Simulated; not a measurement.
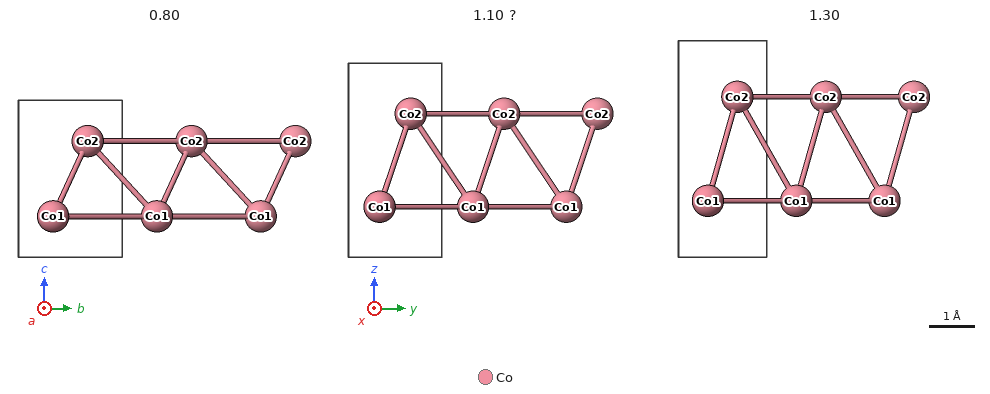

Energy scan for solid Co (P-3m1), in which the ratio of the cell's length along z to its lengths across, counted as 1 for the reference, is changed at fixed volume (a c/a path), with the atoms kept at their fractional coordinates. x, y and z are the Cartesian axes of the input. The picture is a ball-and-stick view of the cell of the calculation, repeated 4 × 3 × 1 with one cell outlined, seen along the a axis.

Method: DFT PBEsol, scalar-relativistic, plane waves, PAW. Set-up: plane-wave cutoff 420 eV; k-point mesh 24 × 24 × 14; occupations gaussian; smearing width 0.15 eV; collinear spin. Energies (free energies at the smearing named) are counted from the cell as listed in its source, which wasn't relaxed.

| axial ratio over its reference value | E − E(ref) (meV/atom) |
| --- | --- |
| 0.80 | 253 |
| 0.85 | 143 |
| 0.92 | 37 |
| 0.96 | 7 |
| 1.00 | 0 |
| 1.05 | 20 |
| 1.10 | ? |
| 1.20 | 228 |
| 1.30 | 451 |

Question: One row is withheld. What is its energy?

Answer: A straight line between the two neighbours gives 89 meV/atom. A cubic through the four nearest rows (1.00, 1.05, 1.20, 1.30) gives, with Lagrange weights, (−0.3333)(0) + (1.0667)(20) + (0.3333)(228) + (−0.0667)(451) = 67 meV/atom. The calculation gives 67 meV/atom, so the cubic is right to the digits shown and the straight line 22 meV/atom too high, as the curve bends upwards here.

The whole profile:

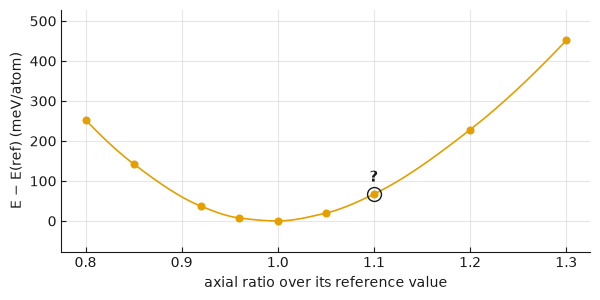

Run times: 9 of the runs behind this (PBEsol single point; inputs of 2 atoms) needed 36 to 81 s of wall time each (median 66 s), on one thread of Intel Xeon 6975P-C (Granite Rapids) or Intel Xeon at 2.7 GHz. Launch command: `dft run input.yaml --threads 1 --pin off --max-ram 2560MiB --backend cpu --events-out ev --progress --plain --runs-dir out`. The hosts were shared, so the times are rough. The program was a development build.
